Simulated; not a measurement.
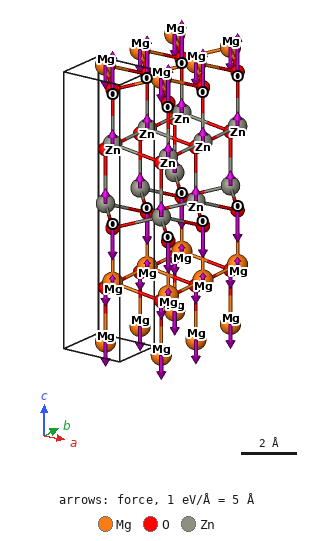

Starting geometry of crystalline MgZnO2 (set up in P3m1) with the computed forces as purple arrows. A ball-and-stick model of the cell of the calculation, repeated 2 × 3 × 1 with one cell outlined, seen slightly off an axis.

Case: superlattice of 2 and 2 planes along [0 0 1].

Level of theory: DFT PBE, scalar-relativistic, plane waves, PAW.

Input file:
```yaml
crystal:
  lattice:
    - [3.3218260456, 0.0, 0.0]
    - [-1.6609130228, 2.8767857425, 0.0]
    - [0.0, 0.0, 10.257063605]
  atoms:
    - { symbol: Mg, position: [0.3333333333, 0.6666666667, 0.003091622] }
    - { symbol: Mg, position: [0.6666666667, 0.3333333333, 0.253091622] }
    - { symbol: O, position: [0.3333333333, 0.6666666667, 0.199208378] }
    - { symbol: O, position: [0.6666666667, 0.3333333333, 0.449208378] }
    - { symbol: Zn, position: [0.3333333333, 0.6666666667, 0.503091622] }
    - { symbol: Zn, position: [0.6666666667, 0.3333333333, 0.753091622] }
    - { symbol: O, position: [0.3333333333, 0.6666666667, 0.699208378] }
    - { symbol: O, position: [0.6666666667, 0.3333333333, 0.949208378] }
basis:
  ecutwfc: 420
kpoints:
  mp_grid: { grid: [12, 12, 4] }
hamiltonian:
  xc: pbe
scf:
  occupations: { method: gaussian, width: 0.02 }
output:
  forces: true
  stress: true
  eigenvalues: true
  populations: true
  write_density: true
  write_potential: true
  elf: true
  volumetric_format: npy
relax:
  adjacent_minimum: "off"
  f_tol: 0.01
  max_steps: 45
  cell: { stress_tol: 0.05 }
```

Launched with:
```bash
dft run input.yaml --threads 2 --pin off --max-ram 5120MiB --backend cpu --events-out ev --progress --plain --runs-dir out
```

What follows when this structure is relaxed?

Answer. It isn't relaxed: the largest force vector, on O8, is 0.29 eV/Å. The final displacements follow the starting forces only in part (cosine between the two patterns 0.68). Over 6 accepted moves (8 points after the start) the energy falls by 2.8 meV per atom. The largest force component goes from 0.29 to 0.0026 eV/Å. The pressure goes from −0.07 to 0.00 GPa. At 2 points the geometry stayed and the basis and grid were re-selected for the new cell (energy shift of 0.1 meV per atom at most each time). The largest move relative to the cell is that of Zn6, 0.048 Å along +c. Largest moves by element: Zn 0.048 Å, O 0.043 Å, Mg 0.007 Å. The volume changes by +0.1 %, with a = b 3.322 → 3.296 Å (−0.8 %), c 10.257 → 10.428 Å (+1.7 %). Some distances before and after: Mg1–O8 1.996 → 1.983 Å, Mg1–O3 2.012 → 1.999 Å, O4–Zn5 1.996 → 2.004 Å, Mg2–O4 2.012 → 2.006 Å. Bond angles that change, for instance: Mg2–O4–Zn5 106.1° → 108.3°, O4–Zn5–O7 106.1° → 108.3°, O4–Zn5–O4 112.6° → 110.6°. The space group stays P3m1 (No. 156). The run took 2.5 min on 2 threads of Arm Neoverse V1 (shared host), peak memory 0.51 GiB.
